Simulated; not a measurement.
**Y₂BiO₂: density, localisation and related maps**

The calculation's input:

```
crystal:
  lattice:
    - [-1.9356097, 1.9356097, 6.73630886]
    - [1.9356097, -1.9356097, 6.73630886]
    - [1.9356097, 1.9356097, -6.73630886]
  atoms:
    - { symbol: Bi, position: [0.0, 0.0, 0.0] }
    - { symbol: "Y", position: [0.33157905, 0.33157905, 0.0] }
    - { symbol: "Y", position: [0.66842095, 0.66842095, 0.0] }
    - { symbol: O, position: [0.25, 0.75, 0.5] }
    - { symbol: O, position: [0.75, 0.25, 0.5] }
hamiltonian:
  xc: pbe
  pseudopotentials: { kind: paw }
kpoints:
  mp_grid: { grid: [10, 10, 10] }
scf:
  occupations: { method: fermi_dirac, width: 0.05 }
output:
  forces: true
  stress: true
  eigenvalues: true
  write_density: true
  write_potential: true
  elf: true
  volumetric_format: npy
```

Command:

```sh
dft run input.yaml --threads 2 --pin off --max-ram 5120MiB --backend cpu --events-out ev --progress --plain --runs-dir out
```

Below, planes, directions and counts refer to the conventional cell (a = 3.87 Å, b = 3.87 Å, c = 13.47 Å, α = 90.00°, β = 90.00°, γ = 90.00°).

Space group I4/mmm; a cell that goes back to a database of computed crystals (as listed there, or changed since), not necessarily the ambient phase.

All numbers below come from Kohn-Sham DFT of a periodic cell, PBE, built-in PAW.

Core electrons are frozen (PAW), and the valence fields are smoothed inside the atomic spheres.

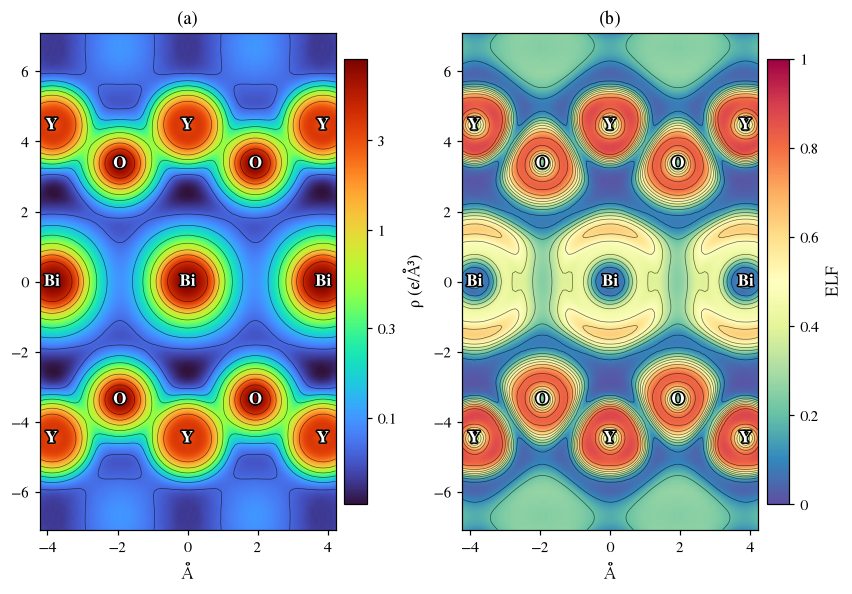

Figure 1. (a) valence charge density (pseudo); (b) electron localisation function on the (010) plane of the conventional cell.

Read the bonding off the picture.

- The plane passes through Bi, Y and O nuclei.
- Y–O (2.23 Å): ρ is about 0.49 e/Å³ halfway; the ELF peaks at about 0.85 in the valence shell of O, 0.6 Å from its nucleus, and drops to about 0.15 between the two atoms: no shared electron pair shows on this line.
- Between the atoms the lowest density in this plane is 0.03 e/Å³.
- The features right at Y lie inside the PAW spheres, where the map follows smoothed inner orbitals and isn't to be read closely.

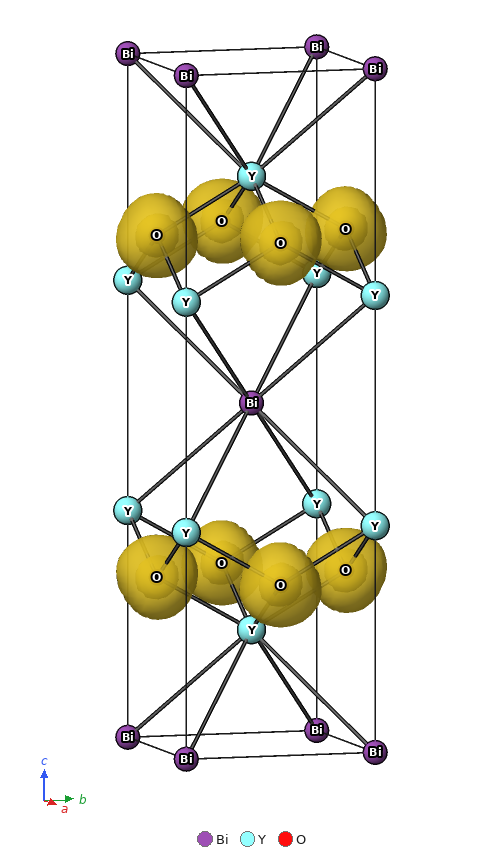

Figure 2. Isosurface of the ELF at 0.75 (yellow), seen slightly off an axis. Only the valence region is drawn (cores and ρ < 0.01 e/Å³ removed). Sticks mark near contacts.

Identify the bonds, lone pairs and shells in this picture.

At this value the surface marks out four regions wrapped around O (the valence shell of each), counted in one cell of 10 atoms. Regions shared between cells count once.


 Y–Bi (3.56 Å): the ELF peaks at about 0.55 in the valence shell of Bi, 1.5 Å from its nucleus, and drops to about 0.10 between the two atoms (no localised pair shows between them).

Metal or insulator at this level of theory?

It is gapless in this calculation (a metal or semimetal).

Cost: the PBE single point behind this (5 atoms in its input) took 7 s of wall time on 2 threads of Intel Xeon 6975P-C (Granite Rapids), with a peak memory of 0.6 GiB. The host was shared with other jobs. The program was a development build.
